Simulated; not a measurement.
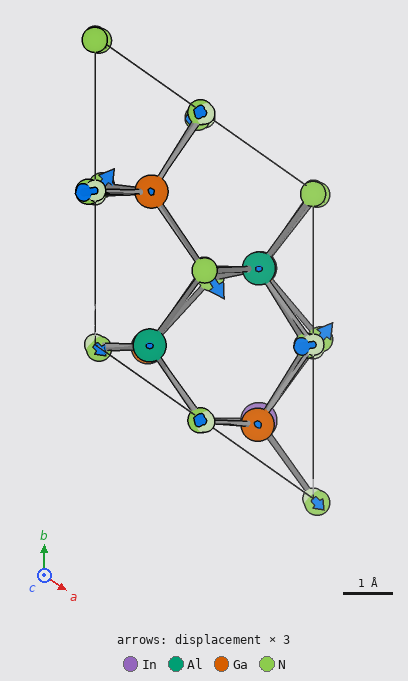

A relaxation of a defect cell of composition Al2InGa4N8. The starting structure is drawn faded, the final one solid; blue arrows show the displacements, magnified 3 times.

A ball-and-stick model of the cell of the calculation (origin shifted), seen along the c axis.

Case: In on a Al site beside a Al vacancy, charge +0, atoms relaxed.

These are results of an electronic-structure code, DFT PBE, scalar-relativistic, plane waves, PAW, not measurements.

The input:
```yaml
crystal:
  lattice:
    - [3.1682734759, 3.1682734759, -4.4631407588]
    - [-3.1682734759, 3.1682734759, 4.4631407588]
    - [3.1682734759, -3.1682734759, 4.4631407588]
  atoms:
    - { symbol: In, position: [0.5, 0.5, 0.5], spin: 1.0 }
    - { symbol: Al, position: [0.5, 0.0, 0.0] }
    - { symbol: Al, position: [0.0, 0.5, 0.0] }
    - { symbol: Ga, position: [0.5, 0.5, 0.0] }
    - { symbol: Ga, position: [0.5, 0.0, 0.5] }
    - { symbol: Ga, position: [0.0, 0.0, 0.0] }
    - { symbol: Ga, position: [0.0, 0.5, 0.5] }
    - { symbol: "N", position: [0.25, 0.3691374581, 0.6191374581] }
    - { symbol: "N", position: [0.25, 0.8691374581, 0.1191374581] }
    - { symbol: "N", position: [0.75, 0.8691374581, 0.6191374581] }
    - { symbol: "N", position: [0.75, 0.3691374581, 0.1191374581] }
    - { symbol: "N", position: [0.25, 0.3808625419, 0.1308625419] }
    - { symbol: "N", position: [0.25, 0.8808625419, 0.6308625419] }
    - { symbol: "N", position: [0.75, 0.8808625419, 0.1308625419] }
    - { symbol: "N", position: [0.75, 0.3808625419, 0.6308625419] }
basis:
  ecutwfc: 420
  xc_grid: 2
kpoints:
  mp_grid: { grid: [3, 3, 3], shift: [0.0, 0.0, 0.0] }
hamiltonian:
  xc: pbe
scf:
  occupations: { method: gaussian, width: 0.02 }
output:
  forces: true
  stress: false
  eigenvalues: true
  populations: true
  write_density: true
  write_potential: true
  elf: true
  volumetric_format: npy
magnetization:
  spin_polarized: true
relax:
  adjacent_minimum: "off"
  f_tol: 0.02
  max_steps: 60
```

Launched with:
```bash
dft run input.yaml --threads 4 --pin off --max-ram 10240MiB --backend cpu --events-out ev --progress --plain --runs-dir out
```

### Atoms of which element are displaced furthest, and by how much?

Nitrogen: up to 0.26 Å, against 0.08 Å for indium.

### What did the optimiser do to the structure, and how much energy did it gain?

Over 6 geometry steps the energy falls by 1.916 eV per cell of the calculation. The largest force component goes from 4.4 to 0.0017 eV/Å. The largest moves, 0.26 Å, are those of N13 and N14. N13 goes along [3 −2 1]. Largest moves by element: N 0.26 Å, In 0.08 Å, Ga 0.04 Å, Al 0.03 Å. The cell stays as it was. Among the contacts that change: In1–N10 1.908 → 2.091 Å, In1–N12 1.908 → 2.068 Å, Ga4–N12 1.968 → 1.913 Å, Ga4–N14 1.968 → 1.920 Å. Bond angles that change, for instance: N13–Al2–N14 112.3° → 95.2°, Ga4–N14–Ga6 107.2° → 116.0°, N10–Ga6–N12 110.6° → 102.0°.

Limits of the set-up: the periodic images lie only 6.3 Å apart, so the values are limited by the cell's size.

A run of the PBE relaxation behind this (15 atoms in its input) took 22 s of wall time on 4 threads of AMD EPYC 9R45 (Zen 5), with a peak memory of 0.78 GiB. The host was shared, so the time is rough. The program was a development build.
